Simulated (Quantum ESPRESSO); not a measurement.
**A series of single points on PbF$_{2}$**

System: PbF$_{2}$ (Fm-3m, 3 atoms in the cell).
Method: Kohn-Sham DFT of a periodic cell, PBE, SSSP 1.3 efficiency PBE, no spin polarisation (Quantum ESPRESSO 7.5).

The 7 runs differ only in the geometry, by an even scaling of the cell at fixed fractional positions. The structure derives from an entry of the Crystallography Open Database.

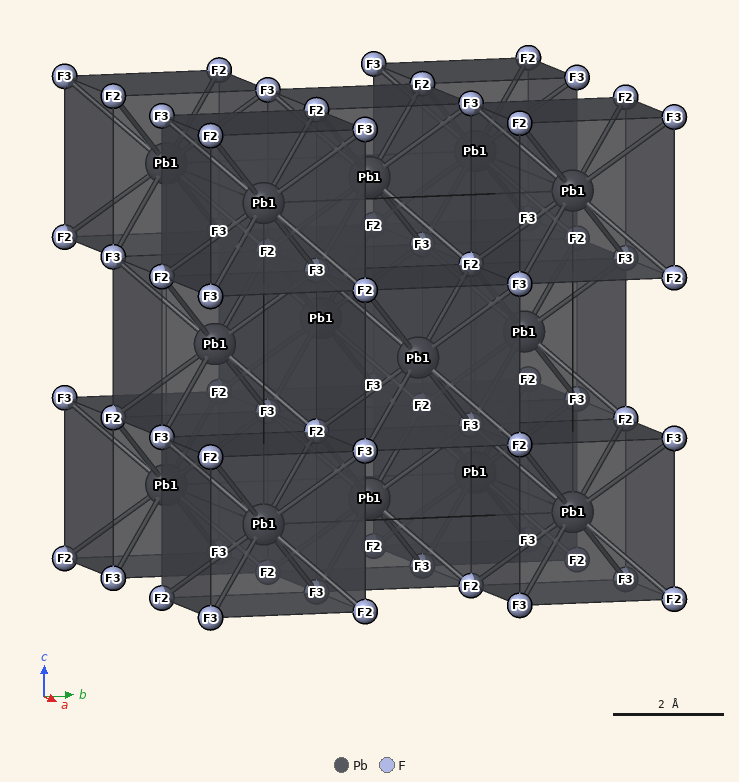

Figure 1. The structure of run 4 (polyhedral view of the cell 4 times as large as that of the calculation, set on its symmetry axes, seen slightly off an axis; polyhedra are completed across the faces of the cell; atoms are numbered from 1 in the order of the input).

**Input of run 4**
```
&CONTROL
  calculation = 'scf'
  prefix = 'pwscf'
  outdir = './tmp'
  pseudo_dir = './pseudo'
  tprnfor = .true.
  tstress = .true.
  disk_io = 'nowf'
/
&SYSTEM
  ibrav = 0
  nat = 3
  ntyp = 2
  ecutwfc = 55
  ecutrho = 440
  nbnd = 21
  occupations = 'smearing'
  smearing = 'fd'
  degauss = 0.00367493
/
&ELECTRONS
  conv_thr = 6d-10
  electron_maxstep = 120
  mixing_beta = 0.5
/
ATOMIC_SPECIES
Pb   207.2000 Pb.pbe-dn-kjpaw_psl.0.2.2.UPF
F     18.9984 f_pbe_v1.4.uspp.F.UPF
CELL_PARAMETERS angstrom
   0.0000000000    2.9636600000    2.9636600000
   2.9636600000    0.0000000000    2.9636600000
   2.9636600000    2.9636600000    0.0000000000
ATOMIC_POSITIONS crystal
Pb     0.0000000000    0.0000000000    0.0000000000
F      0.7500000000    0.7500000000    0.7500000000
F      0.2500000000    0.2500000000    0.2500000000
K_POINTS automatic
8 8 8 0 0 0
```

Command:
```bash
OMP_NUM_THREADS=1 pw.x -in pw.in > pw.out
```

Lattice vectors (Å) and fractional positions of run 4:
```
   0.000000    2.963660    2.963660
   2.963660    0.000000    2.963660
   2.963660    2.963660    0.000000
Pb  0.000000  0.000000  0.000000
F   0.750000  0.750000  0.750000
F   0.250000  0.250000  0.250000
```

Run 3 differs from it as follows:
```diff
-   0.0000000000    2.9636600000    2.9636600000
-   2.9636600000    0.0000000000    2.9636600000
-   2.9636600000    2.9636600000    0.0000000000
+   0.0000000000    2.9437690651    2.9437690651
+   2.9437690651    0.0000000000    2.9437690651
+   2.9437690651    2.9437690651    0.0000000000
```

**Results, with one run withheld**

```csv
run,volume per atom (Å³),"free energy per atom, from the lowest run given (meV)",pressure (GPa),gap on the mesh (eV)
1,16.313,41.41,8.36,4.39
2,16.660,25.35,6.26,4.40
3,17.007,?,?,?
4,17.354,5.74,2.70,4.41
5,17.701,1.33,1.19,4.42
6,18.048,0.00,−0.16,4.42
7,18.395,1.44,−1.36,4.41
```

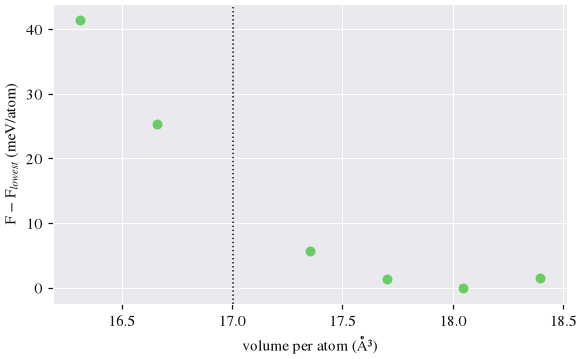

Figure 2. Free energy per atom of the runs given; the dotted line marks run 3.

Estimate the energy of run 3 from the others.

A cubic polynomial in V^(−2/3) (the Birch–Murnaghan form), fitted to the 6 runs given, misses them by under 0.01 meV per atom. With x = V^(−2/3) − 0.14901 Å⁻², it reads F = 5.2119 + 2910.6 x + 4.1013e+05 x² + 1.0677e+06 x³ (meV per atom). At run 3 it gives 13.61 meV per atom, and the run itself gives 13.61. The slope of the fit gives a pressure −dF/dV of 4.49 GPa there, and the run prints 4.38 GPa. The two needn't agree exactly: the fit is approximate, and the printed stress carries an error of its own. The fit has its minimum at 18.034 Å³ per atom, where V d²F/dV² gives 66.6 GPa: the bulk modulus at this level, since symmetry fixes the shape and the positions.

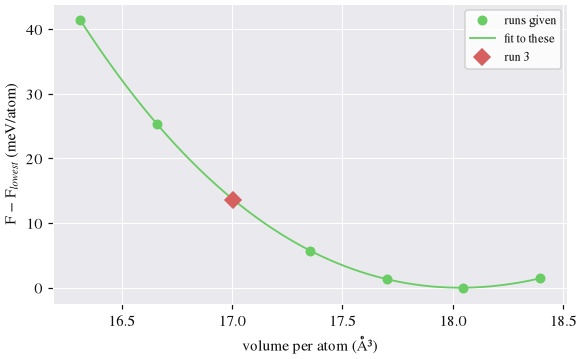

Figure 3. The fit and the withheld run.

**Some lines of the output (run 3)**
```
[...]
     total energy              =    -967.95898759 Ry
     total energy              =    -967.99092819 Ry
     total energy              =    -967.99471503 Ry
     total energy              =    -967.99482310 Ry
     total energy              =    -967.99483613 Ry
     total energy              =    -967.99483728 Ry
     total energy              =    -967.99483740 Ry
     total energy              =    -967.99483747 Ry
     total energy              =    -967.99483748 Ry
     the Fermi energy is     8.6708 ev
!    total energy              =    -967.99483747 Ry
     The total energy is F=E-TS. E is the sum of the following terms:
     Computing stress (Cartesian axis) and pressure
          total   stress  (Ry/bohr**3)                   (kbar)     P=       43.77
```

Notes: Spin–orbit coupling is left out, which matters for Pb.

Run times: 7 timed runs behind this (PBE single point; inputs of 3 atoms) took 33 to 53 s of wall time each (median 39 s), on one thread of Intel Xeon Platinum 8375C (Ice Lake). The hosts were shared with other jobs.
